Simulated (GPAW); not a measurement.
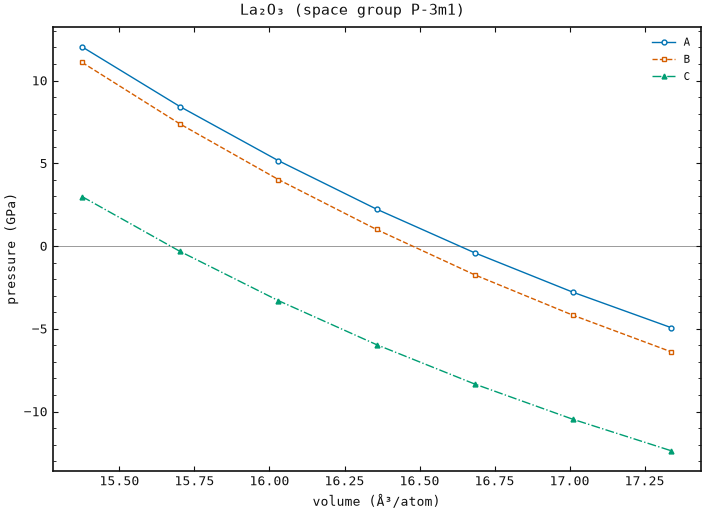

The figure shows the pressure against volume, with one curve for each functional, for La₂O₃ (space group P-3m1). The labels are replaced by letters. In alphabetical order the cases are: LDA; PBE; r2SCAN.

Calculation (GPAW 26.7.0): PAW DFT in plane waves, on a grid or in atomic orbitals, no spin polarisation; energies at scaled volumes of the given cell, shape and fractions fixed, counted from the fit's minimum, third-order Birch-Murnaghan fit. All runs: no spin polarisation.

- k mesh: 5×5×3
- occupations: Fermi–Dirac
- smearing width: 0.05 eV
- potentials: GPAW PAW data sets (gpaw data 1.2.1)
- wave cutoff: 800 eV

Which letter stands for which functional?

A: PBE; B: r2SCAN; C: LDA.

Caveats: compensation charges of f shells cut short; the atomic fractions, and in a volume scan the shape, are frozen while scaling, which makes layered, chain and framework solids too stiff.

Time and hardware: 3 timed runs behind this (inputs of 5 atoms) took 5 to 6.5 min of wall time each, on 1 to 4 threads or MPI ranks of various Arm Neoverse and Intel Xeon processors. The hosts were shared with other jobs, which can slow a run.
